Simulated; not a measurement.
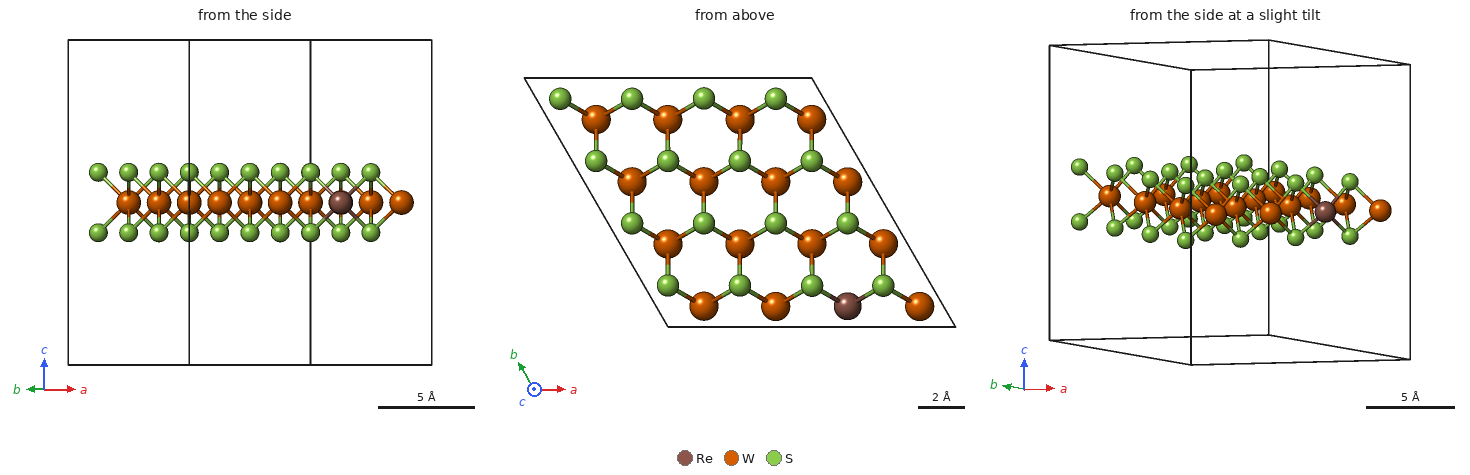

A ball-and-stick picture of a periodic sheet, seen from the side, from above and from the side at a slight tilt. The surface normal points up in side views; the box is the simulation cell.

The cell holds 1 Re, 15 W, 32 S.

What is exposed at the top and at the bottom?

Answer. The top face ends in S, the bottom face in S. The two faces are alike.

What is the thickness of the slab?

Answer. About 3.2 Å from the lowest to the highest atom, with about 14 Å of vacuum to the next image.

How are the atomic planes stacked?

Answer. Three planes: S / ReW15 / S.

What is bonded to what?

Answer. Each Re has six S in a trigonal prismatic arrangement at about 2.4 Å. W bonds to six S in a trigonal prismatic arrangement at about 2.4 Å. Some metal-metal contacts may not be counted. The contacts within bonding distance build ReW15S32 layers parallel to the surface.

Provenance: a structure listed in the Materials Project, repeated into a supercell with a point defect put in. The atoms were relaxed in a fixed cell with the program, DFT PBE+D3(BJ), scalar-relativistic, plane waves, PAW.

Run time: a run of the PBE+D3(BJ) relaxation behind this (48 atoms in its input) took 6.1 min (wall time) on 4 threads of Intel Xeon Platinum 8488C (Sapphire Rapids), with a peak memory of 8.2 GiB. The host was shared with other jobs. The program was a development build.
